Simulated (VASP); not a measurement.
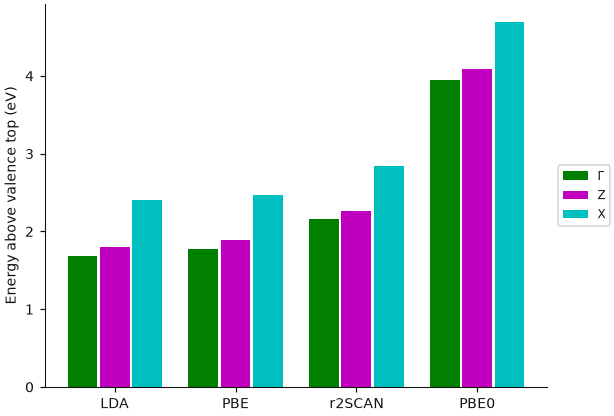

Lowest conduction level at each named k point, counted from the valence-band top at A, by several methods on one cell of BaTiO3, space group P4mm, 5 atoms in the cell; a = 3.997 Å, c = 4.219 Å (tetragonal axes). All runs are without spin-orbit coupling and carry no moments.

### Does PBE0 shift these levels rigidly from PBE?

The shifts are +2.18 eV at Γ, +2.20 eV at Z and +2.22 eV at X, and at points that aren't plotted +2.38 eV (M), +2.37 eV (R) and +2.45 eV (A): over the named points that both runs hold, a spread of 0.27 eV on a mean of 2.30 eV, so one shift describes them only roughly.

### How do the methods rank at Γ?

From low to high: LDA 1.68, PBE 1.77, r2SCAN 2.16, PBE0 3.95 eV.

### Do the methods agree on which of these conduction levels is lowest?

Yes: all put it at Γ.

| method | program | Γ (eV) | Z (eV) | X (eV) |
| --- | --- | --- | --- | --- |
| LDA | VASP | 1.68 | 1.80 | 2.40 |
| PBE | VASP | 1.77 | 1.89 | 2.47 |
| r2SCAN | VASP | 2.16 | 2.27 | 2.84 |
| PBE0 | VASP | 3.95 | 4.09 | 4.69 |

Settings. LDA: VASP PAW LDA potentials, release 64 (Ba_sv, Ti_sv, O), 8×8×8 k mesh, 450 eV cutoff, Gaussian smearing of 0.02 eV (VASP). PBE: VASP PAW PBE potentials, release 64 (Ba_sv, Ti_sv, O), 8×8×8 k mesh, 450 eV cutoff, Gaussian smearing of 0.02 eV (VASP). r2SCAN: VASP PAW PBE potentials, release 64 (Ba_sv, Ti_sv, O), 8×8×8 k mesh, 450 eV cutoff, Gaussian smearing of 0.02 eV (VASP 6.6.1). PBE0: VASP PAW PBE potentials, release 64 (Ba_sv, Ti_sv, O), 6×6×6 k mesh, 450 eV cutoff, Gaussian smearing of 0.02 eV (VASP).

These are four of the 5 methods that were run on this cell. The cell was derived from a database entry in an earlier step, so it needn't be the measured one. LDA, GGA and most meta-GGA functionals understate gaps. r2SCAN and PBE0: the PAW data sets were made with another functional. PBE: some modes are imaginary.

Time and hardware: 4 timed runs behind this (inputs of 5 atoms) took 48 s to 90 min of wall time each, on 4 MPI ranks of Intel Xeon Platinum 8488C (Sapphire Rapids). Among them: LDA band structure, 48 s; r2SCAN band structure, 2.8 min; PBE0 band structure, 90 min. Launch command: `mpirun -np 4 vasp_std > vasp.out`. The times give a sense of scale, and aren't a controlled comparison. The hosts were shared, so the times are rough.
